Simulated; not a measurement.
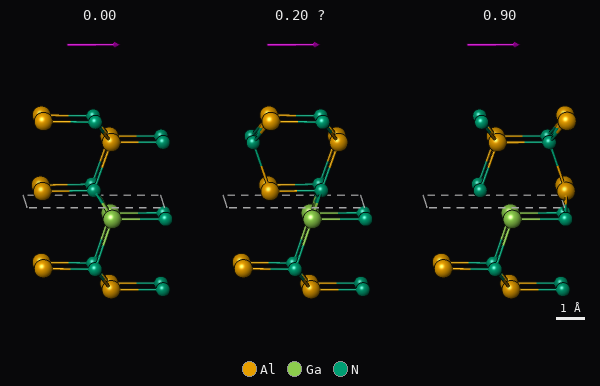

Energy scan for a crystal of Al₃GaN₄ (Pm), in which the crystal above a cut along the (0 0 1) plane of the conventional cell (between a plane of Ga/N below and one of Al/N above, 0.91 Å apart) is slid rigidly by fractions of an in-plane lattice vector 5.04 Å long (a generalised stacking fault). One cut stands in each cell, which starts 10.8 Å high; nothing is relaxed, and the dashed outline marks the cut, the arrow on top the direction of slip. The picture is a ball-and-stick view of the layers on both sides of the cut, seen from the side, nearly along the cut plane.

Level of theory: DFT r2SCAN, scalar-relativistic, plane waves, PAW. (plane-wave cutoff 500 eV; k-point mesh 5 × 7 × 2; occupations gaussian; smearing width 0.05 eV; no spin polarisation). Energies (free energies at the smearing named) are counted from the relaxed crystal.

```json
{"slip (fraction of the lattice vector)": "0.00", "γ (mJ/m²)": "0"}
{"slip (fraction of the lattice vector)": "0.10", "γ (mJ/m²)": "1977"}
{"slip (fraction of the lattice vector)": "0.20", "γ (mJ/m²)": "?"}
{"slip (fraction of the lattice vector)": "0.30", "γ (mJ/m²)": "11541"}
{"slip (fraction of the lattice vector)": "0.40", "γ (mJ/m²)": "14714"}
{"slip (fraction of the lattice vector)": "0.50", "γ (mJ/m²)": "15599"}
{"slip (fraction of the lattice vector)": "0.60", "γ (mJ/m²)": "14029"}
{"slip (fraction of the lattice vector)": "0.70", "γ (mJ/m²)": "11155"}
{"slip (fraction of the lattice vector)": "0.80", "γ (mJ/m²)": "6667"}
{"slip (fraction of the lattice vector)": "0.90", "γ (mJ/m²)": "1960"}
```

### Fill in the missing row.

A straight line between the two neighbours gives 6759 mJ/m². A cubic through the four nearest rows (0.00, 0.10, 0.30, 0.40) gives, with Lagrange weights, (−0.1667)(0) + (0.6667)(1977) + (0.6667)(11541) + (−0.1667)(14714) = 6560 mJ/m². The calculation gives 6701 mJ/m², so the cubic is 141 mJ/m² too low and the straight line 58 mJ/m² too high, as the curve bends upwards here.

The whole profile:

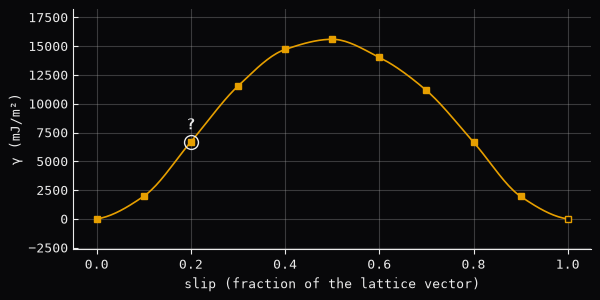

Timing: 10 of the runs behind this (r2SCAN single point; inputs of 16 atoms) took 25 to 37 s of wall time each (median 28 s), on 2 threads of Arm Neoverse V1. Launch command: `dft run input.yaml --threads 2 --pin off --max-ram 5120MiB --backend cpu --events-out ev --progress --plain --runs-dir out`. The hosts were shared with other jobs. The program was a development build.
